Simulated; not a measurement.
Run report: RbNbO3, band-structure calculation

The run: band-structure calculation of RbNbO3 (P4mm, 5 atoms in the cell). Method and program: DFT PBE, spin-orbit coupling, plane waves, PAW.

The structure derives from an entry of the Crystallography Open Database.

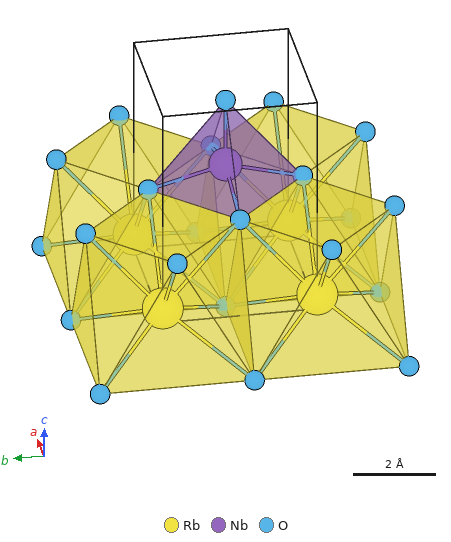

*The structure as given in the input (polyhedral view of the cell of the calculation, seen at an oblique angle; polyhedra are completed across the faces of the cell).*

Results in brief

| quantity | value |
| --- | --- |
| outcome | converged |
| space group (tolerance 0.01 Å) | P4mm (99) |
| electrons treated | 40 |
| free energy | −9528.5096 eV |
| Fermi energy | 7.422 eV |
| gap on the k-point mesh | 1.64 eV |
| gap on the band path | 1.64 eV |
| net moment of the cell | 0.00 μB |
| integrated absolute moment | 0.00 μB |
| pressure | 0.00 GPa |
| largest force (length of the vector) | 0.002 eV/Å |
| hardware | 1 thread of Arm Neoverse V2, 24 GiB of memory available, shared host |
| wall time | 2.4 min |
| peak memory | 0.78 GiB |

The input
```yaml
crystal:
  lattice:
    - [3.847020244, 0.0, 0.0]
    - [0.0, 3.847020244, 0.0]
    - [0.0, 0.0, 5.7441761863]
  atoms:
    - { symbol: Rb, position: [0.0, 0.0, 0.069670377] }
    - { symbol: Nb, position: [0.5, 0.5, 0.5555915367] }
    - { symbol: O, position: [0.5, 0.5, 0.8670283394] }
    - { symbol: O, position: [0.5, 0.0, 0.4660548734] }
    - { symbol: O, position: [0.0, 0.5, 0.4660548734] }
basis:
  ecutwfc: 420
kpoints:
  mp_grid: { grid: [8, 8, 6] }
  band_path:
    path:
      - [[0.0, 0.0, 0.0], [0.0, 0.5, 0.0], [0.5, 0.5, 0.0], [0.0, 0.0, 0.0], [0.0, 0.0, 0.5], [0.0, 0.5, 0.5], [0.5, 0.5, 0.5], [0.0, 0.0, 0.5]]
      - [[0.0, 0.5, 0.0], [0.0, 0.5, 0.5]]
      - [[0.5, 0.5, 0.0], [0.5, 0.5, 0.5]]
    npoints: 10
hamiltonian:
  xc: pbe
scf:
  occupations: { method: gaussian, width: 0.02 }
output:
  forces: true
  stress: true
  eigenvalues: true
  populations: true
  dos: { projected: true, de: 0.02 }
  bader: false
  write_density: true
  write_potential: true
  elf: true
  volumetric_format: npy
magnetization:
  noncollinear: true
  spin_orbit: true
```

Run as:
```bash
dft run input.yaml --threads 1 --pin off --max-ram 2560MiB --backend cpu --events-out ev --progress --plain --runs-dir out
```

The program's output
```
Engine: dft, aarch64-unknown-linux-gnu
Pseudopotentials: kind: paw_fr
Pseudopotential: Rb, paw_fr, valence charge 9, recommended cutoff 420 eV (normal), Rb.paw#standard-fr
Pseudopotential: Nb, paw_fr, valence charge 13, recommended cutoff 420 eV (normal), Nb.paw#standard-fr
Pseudopotential: O, paw_fr, valence charge 6, recommended cutoff 420 eV (normal), O.paw#standard-fr
Functional definition: PBE
  parameter kappa = 0.804
  parameter beta = 0.06672455060314922
  exchange = pbe_x(kappa = kappa, mu = beta*pi^2/3)
  correlation = pbe_c(beta = beta)
non-collinear run that drives no moment, with spin-orbit: no starting moment large enough to seed its density (crystal.atoms[].spin), no starting occupations that ask for one, no magnetisation constraint and no magnetic field, so the semilocal B_xc is pinned to zero
Crystal: 5 atoms, lattice volume = 85.011 Å³
Basis set: ecut = 420 eV, 1675 PW (Γ), exchange–correlation on 54×54×80 points (8 copies of the dense FFT grid, shifted against one another)
Bands: 50, of which v1, the nominal top of the filled ones, is band 40 counted from 1 (39 counted from 0)
Symmetry: 8 space group operations + 8 with time reversal
Magnetic group: BNS 99.164 (UNI 824), of the structure as read, at distance tolerance 4.4e-5 Å
k-points: 60 of 384 (time reversal used)
Projection manifold: j_resolved (fully-relativistic pseudo-atomic orbitals)
Non-local potential: Rb, projectors of the file, l = 0: 3, l = 1: 4, l = 2: 4
Non-local potential: Nb, projectors of the file, l = 0: 3, l = 1: 4, l = 2: 4, l = 3: 2
Non-local potential: O, projectors of the file, l = 0: 2, l = 1: 4, l = 2: 2
PAW form: soft (Blöchl's): semilocal exchange-correlation on the pseudo side does not see the compensation charge
PAW one-centre angular grid: Rb, 110 points (default); XC on 64 Gauss nodes
PAW one-centre angular grid: Nb, 590 points (default); XC on 64 Gauss nodes
PAW one-centre angular grid: O, 110 points (default); XC on 64 Gauss nodes
Initial density: superposition of atomic densities (chi_scale 0.1, normalization cell, long waves kept (reshape's long-wave potential 0.05 eV rms))
Initial wavefunctions: pseudopotential atomic-orbital guess
Functional: x = pbe(κ = 0.804, μ = 0.2195149727645171), c = pbe(β = 0.06672455060314922)
SCF iter   1: F=—  HF=-9530.013555 eV  |F-HF|=—  |Δ(HF+E_count)|=         —  Δρ=6.39e-2  dr2=5.79e0  dr2_m=0.00e0 (ungated)  ethr=3.10e-3  |M|=0.00e0 ∫|m|=0.00e0 μB  |m|>n=0.0e0 m-floor=0.0e0 τ_xc=0.0e0  β_m=0.30  ⟨swp⟩=9.0  Hψ=15255  notcnv=0
preconditioner: auto → Resta (q_TF=auto, 2.406 Å⁻¹)  ε∞=4.1  [insulator: Δε(μ)=3.149 eV  Ē_g=12.569 eV  σ=0.020 eV  W_gap=1.00  n_scr=20 (ndim 8)  ℏωp=22.1 eV  f_vac=0.000  D(μ)=0.00/eV (n_scr^D=0)  ε∞_Penn≈4.1]
spin=Noncollinear: Resta preconditioning applied to the charge; magnetization (m_x, m_y, m_z) channels mix plain (no charge-response kernel on spin).
SCF iter   2: F=—  HF=-9529.007140 eV  |F-HF|=—  |Δ(HF+E_count)|=    1.01e0  Δρ=3.97e-2  dr2=1.87e0  dr2_m=0.00e0 (ungated)  ethr=3.10e-3  |M|=0.00e0 ∫|m|=0.00e0 μB  |m|>n=0.0e0 m-floor=0.0e0 τ_xc=0.0e0  β_m=0.44  ⟨swp⟩=2.9  Hψ=5319  notcnv=0  defer=182
SCF iter   3: F=—  HF=-9528.562762 eV  |F-HF|=—  |Δ(HF+E_count)|=   4.44e-1  Δρ=1.62e-2  dr2=3.13e-1  dr2_m=0.00e0 (ungated)  ethr=3.10e-3  |M|=0.00e0 ∫|m|=0.00e0 μB  |m|>n=0.0e0 m-floor=0.0e0 τ_xc=0.0e0  β_m=0.54  ⟨swp⟩=3.2  Hψ=5117  notcnv=0  defer=178
SCF iter   4: F=—  HF=-9528.504060 eV  |F-HF|=—  |Δ(HF+E_count)|=   5.87e-2  Δρ=5.76e-3  dr2=3.11e-2  dr2_m=0.00e0 (ungated)  ethr=7.81e-4  |M|=0.00e0 ∫|m|=0.00e0 μB  |m|>n=0.0e0 m-floor=0.0e0 τ_xc=0.0e0  β_m=0.77  ⟨swp⟩=3.2  Hψ=6070  notcnv=0  defer=160
SCF iter   5: F=—  HF=-9528.509550 eV  |F-HF|=—  |Δ(HF+E_count)|=   5.49e-3  Δρ=3.06e-3  dr2=8.37e-3  dr2_m=0.00e0 (ungated)  ethr=7.78e-5  |M|=0.00e0 ∫|m|=0.00e0 μB  |m|>n=0.0e0 m-floor=0.0e0 τ_xc=0.0e0  β_m=0.72  ⟨swp⟩=3.6  Hψ=5899  notcnv=0  defer=152
SCF iter   6: F=—  HF=-9528.509286 eV  |F-HF|=—  |Δ(HF+E_count)|=   2.64e-4  Δρ=1.55e-3  dr2=1.92e-3  dr2_m=0.00e0 (ungated)  ethr=2.09e-5  |M|=0.00e0 ∫|m|=0.00e0 μB  |m|>n=0.0e0 m-floor=0.0e0 τ_xc=0.0e0  β_m=0.67  ⟨swp⟩=2.1  Hψ=5092  notcnv=0  defer=152
SCF iter   7: F=—  HF=-9528.509489 eV  |F-HF|=—  |Δ(HF+E_count)|=   2.03e-4  Δρ=4.43e-4  dr2=1.93e-4  dr2_m=0.00e0 (ungated)  ethr=4.80e-6  |M|=0.00e0 ∫|m|=0.00e0 μB  |m|>n=0.0e0 m-floor=0.0e0 τ_xc=0.0e0  β_m=0.84  ⟨swp⟩=2.0  Hψ=4369  notcnv=0  defer=152
SCF iter   8: F=—  HF=-9528.509618 eV  |F-HF|=—  |Δ(HF+E_count)|=   1.29e-4  Δρ=1.03e-4  dr2=1.21e-5  dr2_m=0.00e0 (ungated)  ethr=4.81e-7  |M|=0.00e0 ∫|m|=0.00e0 μB  |m|>n=0.0e0 m-floor=0.0e0 τ_xc=0.0e0  β_m=0.89  ⟨swp⟩=2.4  Hψ=4634  notcnv=0  defer=152
SCF iter   9: F=—  HF=-9528.509624 eV  |F-HF|=—  |Δ(HF+E_count)|=   6.28e-6  Δρ=1.71e-5  dr2=3.85e-7  dr2_m=0.00e0 (ungated)  ethr=3.02e-8  |M|=0.00e0 ∫|m|=0.00e0 μB  |m|>n=0.0e0 m-floor=0.0e0 τ_xc=0.0e0  β_m=0.95  ⟨swp⟩=2.6  Hψ=5179  notcnv=0  defer=152
SCF iter  10: F=-9528.509625 eV  HF=-9528.509625 eV  |F-HF|=1.24e-8  |Δ(HF+E_count)|=   6.58e-7  Δρ=5.20e-6  dr2=2.34e-8  dr2_m=0.00e0 (ungated)  ethr=2.50e-10  |M|=0.00e0 ∫|m|=0.00e0 μB  |m|>n=0.0e0 m-floor=0.0e0 τ_xc=0.0e0  ⟨swp⟩=18.8  Hψ=24673  notcnv=0
SCF 1 converged in 10 iterations: F = -9528.509625 eV  dr2 = 2.34e-8
  greatest PAW one-centre occupation: 0.999 electrons in one spin orbital (limit 2), on the Nb atom at site 1 (counted from 0), in its partial waves of l = 0
```

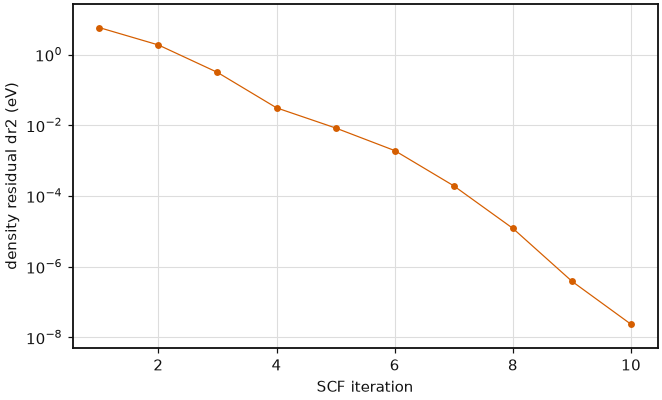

*Convergence of the self-consistent field: density residual dr2 against the SCF iteration.*

The residual falls at every step.

```
NSCF: frozen V_eff on 93 k-points
SCF converged after 10 iterations
Magnetization: |M| = 0.0000 μB,  M = (+0.0000, +0.0000, +0.0000) μB
Absolute magnetization: 0.0000 μB (∫|m|)
  site 0: m = (+0.0000, +0.0000, +0.0000) μB, |m| = 0.0000 μB  (R = 1.22 Å)
  site 1: m = (+0.0000, +0.0000, +0.0000) μB, |m| = 0.0000 μB  (R = 0.74 Å)
  site 2: m = (+0.0000, +0.0000, +0.0000) μB, |m| = 0.0000 μB  (R = 0.74 Å)
  site 3: m = (+0.0000, +0.0000, +0.0000) μB, |m| = 0.0000 μB  (R = 0.82 Å)
  site 4: m = (+0.0000, +0.0000, +0.0000) μB, |m| = 0.0000 μB  (R = 0.82 Å)
Free energy (F): -9528.509625 eV
Harris-Foulkes:  -9528.509625 eV  (|F-HF|=1.24e-8)
Internal energy: -9528.509625 eV  (E = F + TS)
E sigma→0 (E₀):  -9528.509625 eV
Fermi energy:    7.421601 eV
--- Per-component energies (eV) ---
  E_band       = -294.099167
  E_kinetic    = 1111.379456
  E_local      = -3075.838527  (includes V_loc(G=0)·N_el)
  E_nonlocal   = 432.302148
  E_hartree    = 1060.311211
  E_xc         = -528.279580
  E_vxc        = -633.070494  (∫ρ·V_xc dr)
  E_paw        = -6165.135196  (= ΣΔE_a)
  E_vpaw       = -249.500488  (= ΣTr[D̂ρ^β])
  E_aug_tail   = 0.007270  (compensation charges beyond the density's cutoff)
  E_ewald      = -2363.256407
  E_smearing   = -0.000000  (= −TS)
  E_closure    = -0.000000  (closes the sum)
  Σ components = -9528.509625   (vs F -9528.509625, Δ=0.00e0)
--- Forces (eV/Å), atoms counted from 1 ---
  atom   1  Rb    -0.00000000     0.00000000    -0.00023319
  atom   2  Nb     0.00000000     0.00000000     0.00168164
  atom   3  O     -0.00000000     0.00000000     0.00226225
  atom   4  O     -0.00000000     0.00000000    -0.00186335
  atom   5  O      0.00000000     0.00000000    -0.00186335
  max |Σ_I F_I| component: 1.60e-5 eV/Å
--- Stress (GPa, compression-positive) ---
       -0.018273       0.000000      -0.000000
        0.000000      -0.018273       0.000000
        0.000000       0.000000       0.039719
  P = ⅓ Tr σ = 0.0011 GPa (0.011 kbar)
--- Band table (eV; the first three rows and the last of 60) ---
  k-point 0: bands = ["-48.4923", "-48.4923", "-26.1266", "-26.1266", "-24.1718", "-24.1718", "-23.8928", "-23.8928", "-18.6840", "-18.6840", "-10.8716", "-10.8716", "-10.4125", "-10.4125", "-10.0684", "-10.0684", "-3.2752", "-3.2752", "-2.4582", "-2.4582", "-2.3253", "-2.3253", "2.6471", "2.6471", "2.7110", "2.7110", "2.8792", "2.8792", "3.8883", "3.8883", "4.3366", "4.3366", "4.4455", "4.4455", "4.5346", "4.5346", "5.5501", "5.5501", "5.5840", "5.5840", "8.2430", "8.2430", "10.4316", "10.4316", "11.1086", "11.1086", "11.2185", "11.2185", "12.1915", "12.1915"]
  k-point 1: bands = ["-48.4923", "-48.4923", "-26.1267", "-26.1267", "-24.1720", "-24.1720", "-23.8928", "-23.8928", "-18.6832", "-18.6832", "-10.8773", "-10.8773", "-10.4124", "-10.4124", "-10.0630", "-10.0630", "-3.2669", "-3.2669", "-2.4439", "-2.4439", "-2.3271", "-2.3271", "2.6549", "2.6549", "2.6889", "2.6889", "2.7271", "2.7271", "3.9978", "3.9978", "4.3281", "4.3281", "4.4186", "4.4186", "4.5027", "4.5027", "5.5632", "5.5632", "5.5991", "5.5991", "8.2441", "8.2441", "10.6981", "10.6981", "11.1184", "11.1184", "11.2276", "11.2276", "12.3373", "12.3373"]
  k-point 2: bands = ["-48.4923", "-48.4923", "-26.1268", "-26.1268", "-24.1724", "-24.1724", "-23.8928", "-23.8928", "-18.6815", "-18.6815", "-10.8886", "-10.8886", "-10.4123", "-10.4123", "-10.0522", "-10.0522", "-3.2508", "-3.2508", "-2.4133", "-2.4133", "-2.3305", "-2.3305", "2.3777", "2.3777", "2.6883", "2.6883", "2.7605", "2.7605", "4.1275", "4.1275", "4.3123", "4.3123", "4.3659", "4.3659", "4.4397", "4.4397", "5.5880", "5.5880", "5.6273", "5.6273", "8.2463", "8.2463", "11.1341", "11.1341", "11.2461", "11.2461", "11.4351", "11.4351", "12.6101", "12.6101"]
  k-point 59: bands = ["-48.4847", "-48.4847", "-26.1953", "-26.1953", "-24.2309", "-24.2309", "-24.0794", "-24.0794", "-18.5871", "-18.5871", "-10.0551", "-10.0551", "-9.6999", "-9.6999", "-9.6039", "-9.6039", "-3.5968", "-3.5968", "-2.8795", "-2.8795", "-2.5845", "-2.5845", "1.4877", "1.4877", "1.9302", "1.9302", "1.9920", "1.9920", "3.0201", "3.0201", "3.1015", "3.1015", "3.1034", "3.1034", "4.8610", "4.8610", "4.8701", "4.8701", "6.6001", "6.6001", "10.5745", "10.5745", "10.6399", "10.6399", "10.8853", "10.8853", "11.2840", "11.2840", "14.2906", "14.2906"]
--- Löwdin populations: 5 sites ---
  site symbol       q [e]
     0     Rb      8.1803
     1     Nb     11.5181
     2      O      6.6774
     3      O      6.7026
     4      O      6.7026
  spilling = 0.005473 (of n_electrons = 40.000000)
```

File populations.tsv
```
# site	symbol	l	j	q
# orbitals = lowdin
# n_electrons = 40.000000
# spilling = 0.005473
0	Rb	0_4S	0.5	1.954274
0	Rb	0_5S	0.5	0.259675
0	Rb	1_4P	0.5	1.989549
0	Rb	1_4P	1.5	3.976794
1	Nb	0_4S	0.5	1.933765
1	Nb	0_5S	0.5	0.403620
1	Nb	1_4P	0.5	1.989275
1	Nb	1_4P	1.5	3.975101
1	Nb	2_4D	1.5	1.302729
1	Nb	2_4D	2.5	1.913653
2	O	0_2S	0.5	1.801034
2	O	1_2P	0.5	1.629292
2	O	1_2P	1.5	3.247061
3	O	0_2S	0.5	1.747123
3	O	1_2P	0.5	1.655778
3	O	1_2P	1.5	3.299721
4	O	0_2S	0.5	1.747123
4	O	1_2P	0.5	1.655778
4	O	1_2P	1.5	3.299721
```

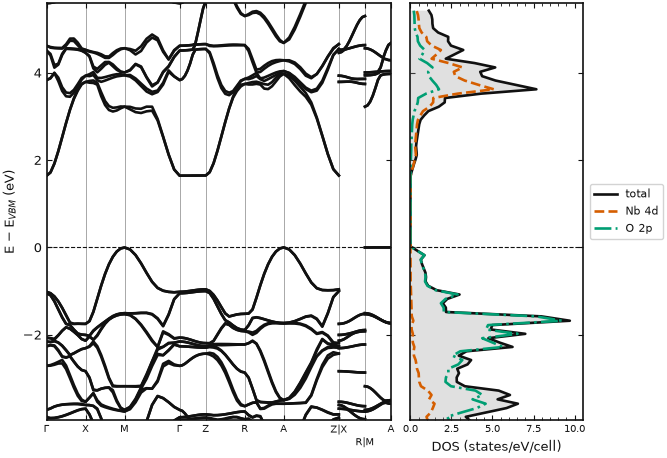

*Band structure along Γ–X–M–Γ–Z–R–A–Z|X–R|M–A and density of states (projected on Löwdin-orthogonalised atomic shells), with energies from the valence-band top.*

There is a gap of 1.64 eV on this path, indirect, from A to Γ.

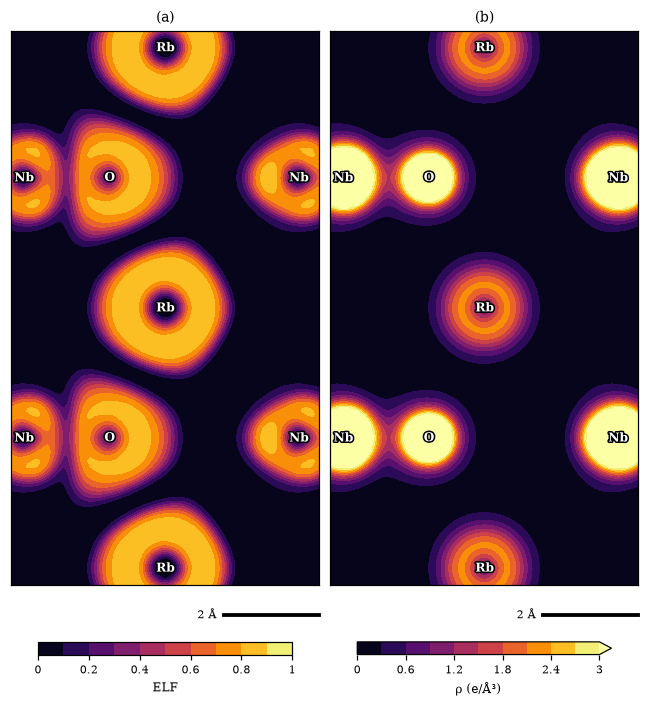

*(a) ELF; (b) valence pseudo-density on the (11̄0) plane of the conventional cell.*

The plane passes through Rb, Nb and O nuclei. Nb–O (1.79 Å): ρ at the midpoint is about 1.5 e/Å³; the ELF peaks at about 0.75 in the valence shell of O, 0.5 Å from its nucleus, and drops to about 0.35 between the two atoms. Away from the nuclei the density in this plane falls to 0.01 e/Å³ at its lowest. The strong features right at Rb and Nb lie inside the PAW spheres (semicore, d or f shells) and say nothing about bonding. The fields are those of the smooth PAW valence density.

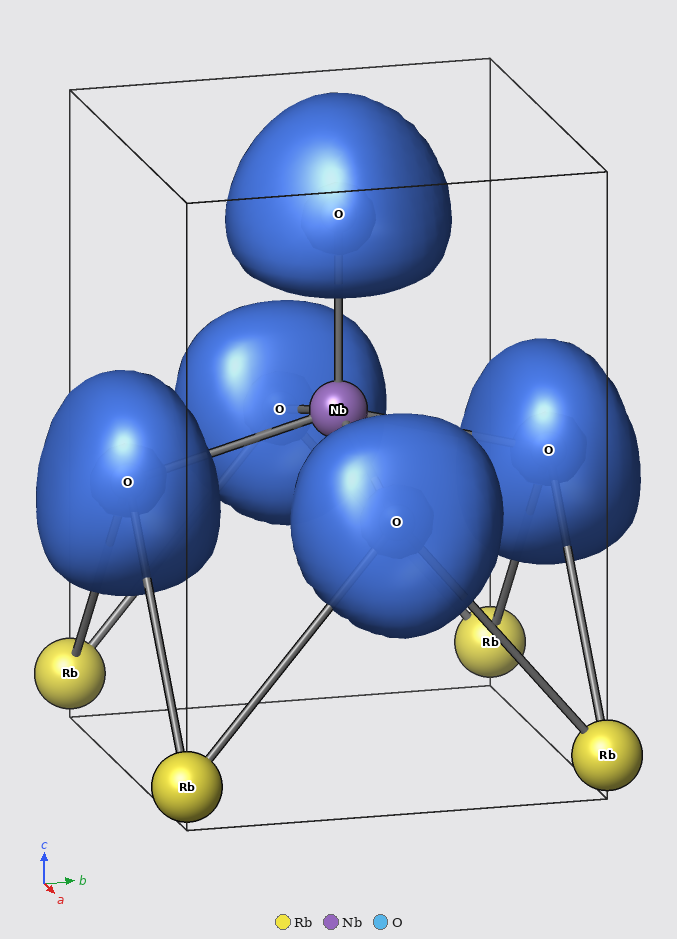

*Isosurface of the electron localisation function at 0.65 (blue), seen slightly off an axis. Core shells and regions of very low density are left out. Sticks mark near contacts. The outline is the cell set on symmetry axes.*

Along the contacts the grid gives the following. Nb–O (1.79 Å): the ELF peaks at about 0.75 in the valence shell of O, 0.5 Å from its nucleus, and drops to about 0.35 between the two atoms. Rb–O (2.96 Å): the ELF is about 0.05 at the midpoint (a contact without a shared pair).

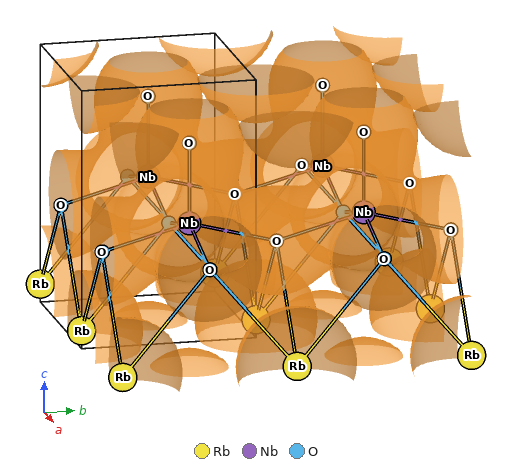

*Isosurface of the valence charge density (pseudo) at 0.15 e/Å³ (orange), seen slightly off an axis. Sticks mark near contacts. The outline is the cell set on symmetry axes.*

At this value the density is joined into sheets; it holds about 95 % of the electrons treated as valence (semicore included). It is pinched off along the Rb–O (2.96 Å) contacts. On the grid the lowest density along these lines, outside the cores, is 1.5 e/Å³ (Nb–O, 1.79 Å), 0.09 e/Å³ (Rb–O, 2.96 Å) and 0.85 e/Å³ (Nb–O, 1.99 Å).
